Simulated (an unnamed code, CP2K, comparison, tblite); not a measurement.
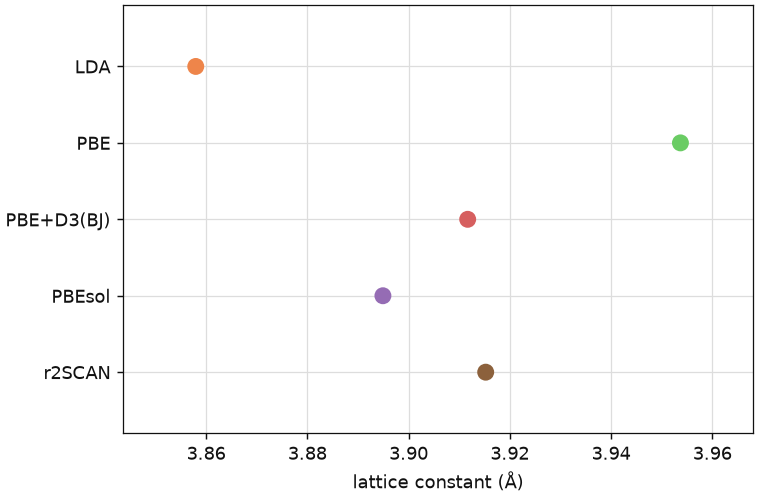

The plot gives the lattice constant a (P4/nmm, standard setting) of BiCuSeO (tetragonal ZrCuSiAs type), space group P4/nmm (No. 129) by several levels of theory; the measured value is left out.

Calculation (unnamed code): density functional and related methods for the ideal system with static nuclei, beside a published experiment.

```
                setting  value
measurement temperature  300 K
```

The measurement: powder XRD, Rietveld refinement; hand-ground powder, spark plasma sintered, single phase by XRD.

Settings: LDA: 420 eV, k mesh 10×10×4, own relaxed cell; PBE: 420 eV, k mesh 10×10×4, own relaxed cell; PBE+D3(BJ): 420 eV, k mesh 10×10×4, own relaxed cell; PBEsol: 420 eV, k mesh 10×10×4, own relaxed cell; r2SCAN: 500 eV, k mesh 10×10×4, own relaxed cell.

**What does the experiment give, and which level comes nearest?**

The measured value is 3.92710 Å. Nearest: r2SCAN. From nearest to farthest: r2SCAN 3.915 (−0.3 %); PBE+D3(BJ) 3.912 (−0.4 %); PBE 3.954 (+0.7 %); PBEsol 3.895 (−0.8 %); LDA 3.858 (−1.8 %) (values in Å). The measurement lies within the span of the levels: LDA falls short and PBE overshoots, the usual pattern of over- and underbinding.

Caveats: about the measurement: polycrystalline pristine sample from non-milled powder; room temperature implied; about the measurement and the calculation: same quantity and phase; room temperature against static nuclei; runs made as convergence tests (coarser mesh, lower cutoff, thinner slab) are left out here.

Notes kept with the whole set of runs made for this paper; some concern runs or levels that aren't shown here:
- Warning in the output of PBE, cutoff lowered to 240 eV probe on 4×4×2, PBE, cutoff lowered to 240 eV relax on 10×10×4, PBE, cutoff lowered to 240 eV tight on 10×10×4: Warning: basis.ecutwfc = 240 eV is below the records' recommended 420 eV, and the density's cutoff is lower with it unless basis.ecutrho_ratio is high enough to keep the records' density cutoff: compare with a run at a higher cutoff
- Levels with a program named in square brackets are cheap methods (force fields, semi-empirical and tight-binding models, small bases), run as shipped; force fields were fitted by their makers to measured properties of such substances, so their agreement is no prediction.
- Cells, moduli and phonons were computed without spin-orbit coupling.
- The levels marked 'coarse k mesh' or 'cutoff lowered' are unconverged on purpose, to show what the saving costs.
- The runs used are flagged as follows: the cutoff lies below the one recommended for the datasets (PBE, cutoff lowered to 240 eV probe on 4×4×2, PBE, cutoff lowered to 240 eV relax on 10×10×4, PBE, cutoff lowered to 240 eV tight on 10×10×4).

Time and hardware: on 1 to 2 threads of various AMD EPYC, Arm Neoverse and Intel Xeon processors. PBE single point in the unnamed code (9 runs), 1.1 to 7.1 s each on 1 to 2 threads; PBE cell relaxation in the unnamed code (5 runs), 38 s to 9.7 min each on 1 to 2 threads; PBEsol cell relaxation in the unnamed code, 6.5 min on 2 threads; PBE+D3(BJ) cell relaxation in the unnamed code, 6.5 min on 2 threads; r2SCAN cell relaxation in the unnamed code, 7.9 min on 2 threads. The hosts were shared with other jobs. The unnamed code was a development build.
